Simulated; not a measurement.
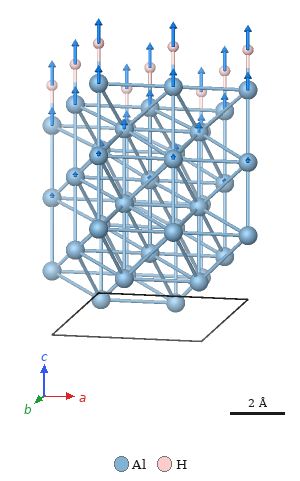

This is a constrained relaxation of a slab of composition Al$_{6}$H (cut from the Fm-3m phase). The starting structure is drawn; blue arrows show the displacements, magnified 3 times.

The picture is a ball-and-stick view of the 2 × 2 repeat of the cell, outlined in the plane, without the vacuum, seen from a free direction.

Case: H put at a top Al site. The slab is the (1 1 0) face of Al with H on it. 3 atoms are held fixed.

Method: DFT PBEsol, scalar-relativistic, plane waves, PAW. Settings: plane-wave cutoff 420 eV; k-point mesh 10 × 7 × 1; occupations gaussian; smearing width 0.1 eV; no spin polarisation; dipole correction; atoms relaxed in a fixed cell; force threshold 0.03 eV/Å; at most 70 steps.

Q: Atoms of which element are displaced furthest, and by how much?

A: Hydrogen: up to 0.32 Å, against 0.24 Å for aluminium.

Q: Describe the change and its energy.

A: The energy falls by 94.1 meV per cell of the calculation in 3 geometry steps. The largest force component left free by the constraints goes from 1.2 to 0.0095 eV/Å. The H atom moves most: 0.32 Å along the normal (+c). By element the largest moves are H 0.32 Å, Al 0.24 Å. The cell stays as it was. Near-neighbour distances that change, for instance: Al–Al 2.743 → 2.906 Å, Al–Al 2.835 → 2.969 Å, Al–H 1.520 → 1.606 Å, Al–Al 2.772 → 2.845 Å. Cost: 35 s on 1 thread of Intel(R) Xeon(R) 6975P-C (Granite Rapids), on a shared host, peak memory 0.52 GiB.

Limits of the set-up: the periodic images lie only 2.8 Å apart, so the values are limited by the cell's size.
